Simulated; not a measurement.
# Te$_{2}$W: what the fields show

Input file:

```
crystal:
  lattice:
    - [7.0186733658, -12.1566988712, 0.0]
    - [-14.0373467315, 0.0, 0.0]
    - [0.0, 0.0, -17.3504280572]
  atoms:
    - { symbol: Te, position: [0.5833333333, 0.6666666667, 0.1051488607] }
    - { symbol: Te, position: [0.3333333333, 0.6666666667, 0.1051488607] }
    - { symbol: Te, position: [0.0833333333, 0.6666666667, 0.1051488607] }
    - { symbol: Te, position: [0.8333333333, 0.6666666667, 0.1051488607] }
    - { symbol: Te, position: [0.5833333333, 0.4166666667, 0.1051488607] }
    - { symbol: Te, position: [0.3333333333, 0.4166666667, 0.1051488607] }
    - { symbol: Te, position: [0.0833333333, 0.4166666667, 0.1051488607] }
    - { symbol: Te, position: [0.8333333333, 0.4166666667, 0.1051488607] }
    - { symbol: Te, position: [0.5833333333, 0.1666666667, 0.1051488607] }
    - { symbol: Te, position: [0.3333333333, 0.1666666667, 0.1051488607] }
    - { symbol: Te, position: [0.0833333333, 0.1666666667, 0.1051488607] }
    - { symbol: Te, position: [0.8333333333, 0.1666666667, 0.1051488607] }
    - { symbol: Te, position: [0.5833333333, 0.9166666667, 0.1051488607] }
    - { symbol: Te, position: [0.3333333333, 0.9166666667, 0.1051488607] }
    - { symbol: Te, position: [0.0833333333, 0.9166666667, 0.1051488607] }
    - { symbol: Te, position: [0.8333333333, 0.9166666667, 0.1051488607] }
    - { symbol: Te, position: [0.5833333333, 0.6666666667, 0.8948511393] }
    - { symbol: Te, position: [0.3333333333, 0.6666666667, 0.8948511393] }
    - { symbol: Te, position: [0.0833333333, 0.6666666667, 0.8948511393] }
    - { symbol: Te, position: [0.8333333333, 0.6666666667, 0.8948511393] }
    - { symbol: Te, position: [0.5833333333, 0.4166666667, 0.8948511393] }
    - { symbol: Te, position: [0.3333333333, 0.4166666667, 0.8948511393] }
    - { symbol: Te, position: [0.0833333333, 0.4166666667, 0.8948511393] }
    - { symbol: Te, position: [0.8333333333, 0.4166666667, 0.8948511393] }
    - { symbol: Te, position: [0.5833333333, 0.1666666667, 0.8948511393] }
    - { symbol: Te, position: [0.3333333333, 0.1666666667, 0.8948511393] }
    - { symbol: Te, position: [0.0833333333, 0.1666666667, 0.8948511393] }
    - { symbol: Te, position: [0.8333333333, 0.1666666667, 0.8948511393] }
    - { symbol: Te, position: [0.5833333333, 0.9166666667, 0.8948511393] }
    - { symbol: Te, position: [0.3333333333, 0.9166666667, 0.8948511393] }
    - { symbol: Te, position: [0.0833333333, 0.9166666667, 0.8948511393] }
    - { symbol: Te, position: [0.8333333333, 0.9166666667, 0.8948511393] }
    - { symbol: W, position: [0.75, 0.75, 0.0] }
    - { symbol: W, position: [0.5, 0.75, 0.0] }
    - { symbol: W, position: [0.25, 0.75, 0.0] }
    - { symbol: W, position: [1.0, 0.75, 0.0] }
    - { symbol: W, position: [0.75, 0.5, 0.0] }
    - { symbol: W, position: [0.5, 0.5, 0.0] }
    - { symbol: W, position: [0.25, 0.5, 0.0] }
    - { symbol: W, position: [1.0, 0.5, 0.0] }
    - { symbol: W, position: [0.75, 0.25, 0.0] }
    - { symbol: W, position: [0.5, 0.25, 0.0] }
    - { symbol: W, position: [0.25, 0.25, 0.0] }
    - { symbol: W, position: [1.0, 0.25, 0.0] }
    - { symbol: W, position: [0.75, 1.0, 0.0] }
    - { symbol: W, position: [0.5, 1.0, 0.0] }
    - { symbol: W, position: [0.25, 1.0, 0.0] }
    - { symbol: W, position: [1.0, 1.0, 0.0] }
basis:
  ecutwfc: 420
  xc_grid: 2
kpoints:
  mp_grid: { grid: [2, 2, 2], shift: [0.0, 0.0, 0.0] }
hamiltonian:
  xc: pbe
  dispersion: d3bj
scf:
  occupations: { method: gaussian, width: 0.01 }
output:
  forces: true
  stress: true
  eigenvalues: true
  write_density: true
  write_potential: true
  elf: true
  volumetric_format: npy
```

Command:

```sh
dft run input.yaml --threads 4 --pin off --max-ram 10240MiB --backend cpu --events-out ev --progress --plain --runs-dir out
```

Space group P-6m2; a structure from a database of computed crystals, not necessarily the ambient phase.

Theory: DFT PBE+D3(BJ), scalar-relativistic, plane waves, PAW.

In a PAW calculation such maps are meaningful between the atoms, not at the nuclei.

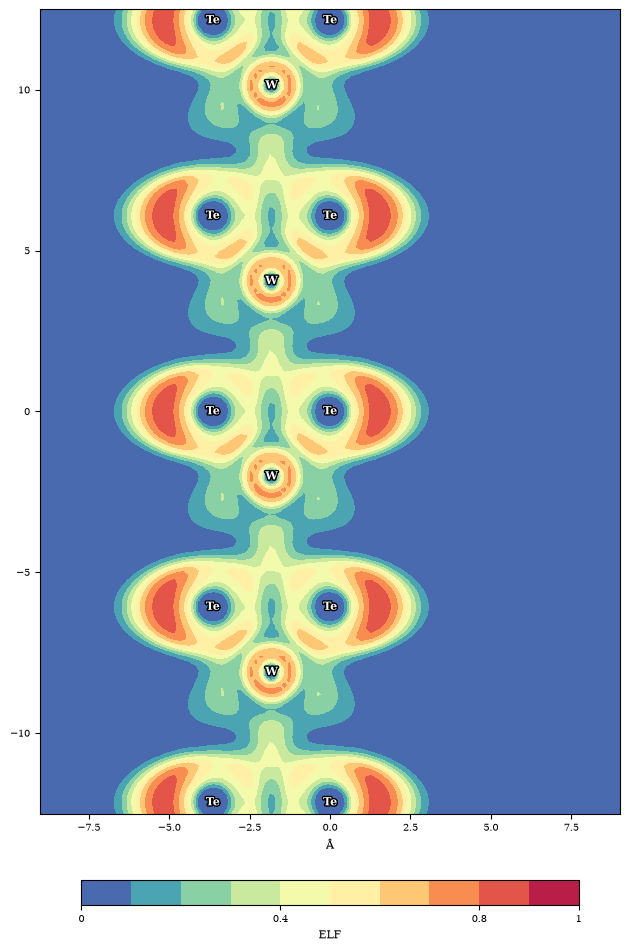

Figure 1. Electron localisation function on the (110) plane of the calculation cell.

Q: Describe what can be read from this map.

A:
- The plane passes through Te and W nuclei.
- Te–W (2.73 Å): the ELF is about 0.60 at the midpoint.
- The features right at W lie inside the PAW spheres, where the map follows smoothed inner orbitals and isn't to be read closely.

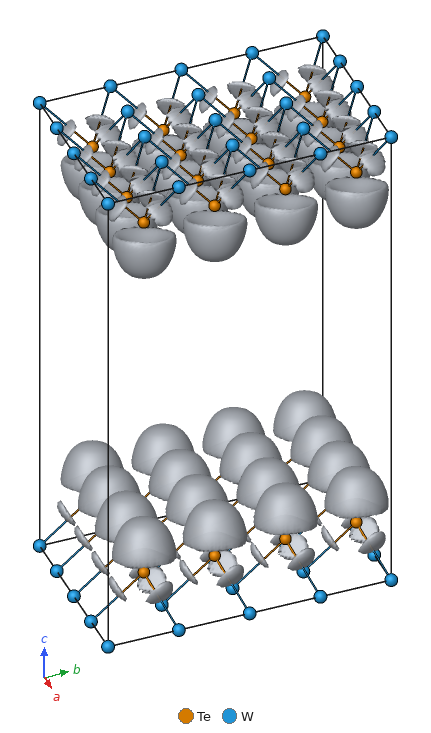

Figure 2. Isosurface of the electron localisation function at 0.6 (grey), seen slightly off an axis. Only the valence region is drawn (cores and ρ < 0.01 e/Å³ removed). Sticks mark near contacts.

Q: Describe the localisation domains.

A: The surface consists of 96 regions between bonded Te–W atoms (shared pairs) and 32 lobes on Te, pointing away from the bonds (lone pairs), counted in one cell of 48 atoms. Any copies at cell faces, edges or corners count once.

Q: Does the calculation give a band gap?

A: It is gapped, with a Kohn–Sham gap of 1.5 eV on the k-point mesh, an upper bound to the gap of this method.

Cost: a run of the PBE+D3(BJ) single point behind this (48 atoms in its input) took 73 s of wall time on 4 threads of Intel Xeon 6975P-C (Granite Rapids), with a peak memory of 7.6 GiB. The host was shared with other jobs. The program was a development build.
